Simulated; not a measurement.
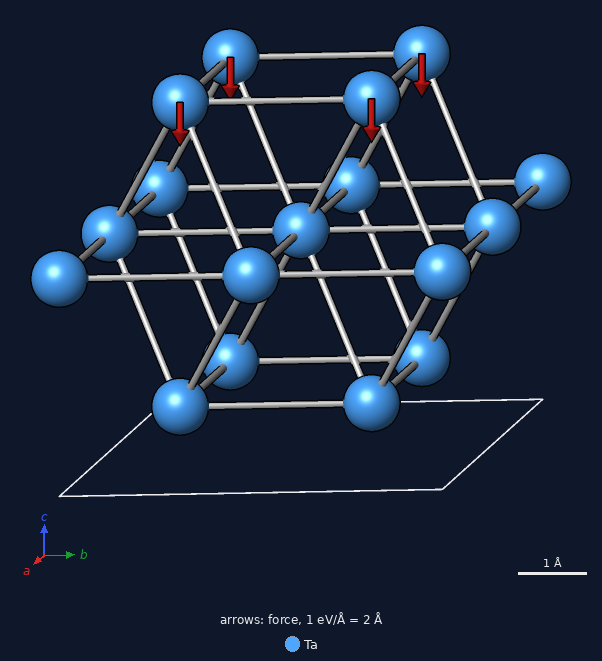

Starting geometry of a slab of composition Ta (cut from the Im-3m phase) with the computed forces as red arrows. A ball-and-stick model of the cell of the calculation, outlined in the plane, without the vacuum, seen slightly off an axis.

Case: clean slab, lower half held. The slab is the (1 1 0) face of Ta. 4 atoms are held fixed.

Computed with an electronic-structure code, DFT PBE+D3(BJ), scalar-relativistic, plane waves, PAW.

Input file:
```yaml
crystal:
  lattice:
    - [5.6896945747, 0.0, 0.0]
    - [-1.8965648582, 5.3642954889, 0.0]
    - [0.0, 0.0, 21.6456161668]
  atoms:
    - { symbol: Ta, position: [0.25, 0.25, 0.392689214] }
    - { symbol: Ta, position: [0.25, 0.75, 0.392689214] }
    - { symbol: Ta, position: [0.75, 0.25, 0.392689214] }
    - { symbol: Ta, position: [0.75, 0.75, 0.392689214] }
    - { symbol: Ta, position: [0.5, 0.5, 0.5] }
    - { symbol: Ta, position: [0.5, 0.0, 0.5] }
    - { symbol: Ta, position: [0.0, 0.5, 0.5] }
    - { symbol: Ta, position: [0.0, 0.0, 0.5] }
    - { symbol: Ta, position: [0.75, 0.75, 0.607310786] }
    - { symbol: Ta, position: [0.75, 0.25, 0.607310786] }
    - { symbol: Ta, position: [0.25, 0.75, 0.607310786] }
    - { symbol: Ta, position: [0.25, 0.25, 0.607310786] }
basis:
  ecutwfc: 420
kpoints:
  mp_grid: { grid: [6, 6, 1] }
hamiltonian:
  xc: pbe
  dispersion: d3bj
scf:
  occupations: { method: gaussian, width: 0.1 }
output:
  forces: true
  eigenvalues: true
  write_density: true
  write_potential: true
  elf: true
  volumetric_format: npy
relax:
  adjacent_minimum: "off"
  f_tol: 0.03
  max_steps: 70
  constraints: [{ sites: [0, 1, 2, 3] }]
efield:
  axis: 3
  dipole_correction: true
  ramp_width: 0.04
```

Launched with:
```bash
dft run input.yaml --threads 4 --pin off --max-ram 10240MiB --backend cpu --events-out ev --progress --plain --runs-dir out
```

**What follows when this structure is relaxed?**

It isn't relaxed: the largest force vector, on Ta atoms, is 0.34 eV/Å. The atoms end up moving mostly along the starting forces (cosine between the two patterns 0.90). After 1 accepted move (4 points after the start) the energy has fallen by 73.0 meV per cell of the calculation. The largest force component goes from 0.34 to 0.027 eV/Å. The line search rejected the trial steps at points 1, 3 of the run, counted from 0. 1 step only repeated the SCF at the same geometry. The largest moves, 0.095 Å, are those of Ta9, Ta10, Ta11 and Ta12. Ta9 goes along the normal (−c). The lattice vectors keep their values. Near-neighbour distances that change, for instance: Ta5–Ta12 2.845 → 2.804 Å, Ta1–Ta5 2.845 → 2.808 Å, Ta1–Ta6 3.285 → 3.253 Å.

Time and hardware: a run of the PBE+D3(BJ) relaxation behind this (12 atoms in its input) took 2.7 min on 4 threads of Intel Xeon Platinum 8259CL (Skylake/Cascade Lake), with a peak memory of 1.8 GiB. The host was shared, so the time is rough. The program was a development build.
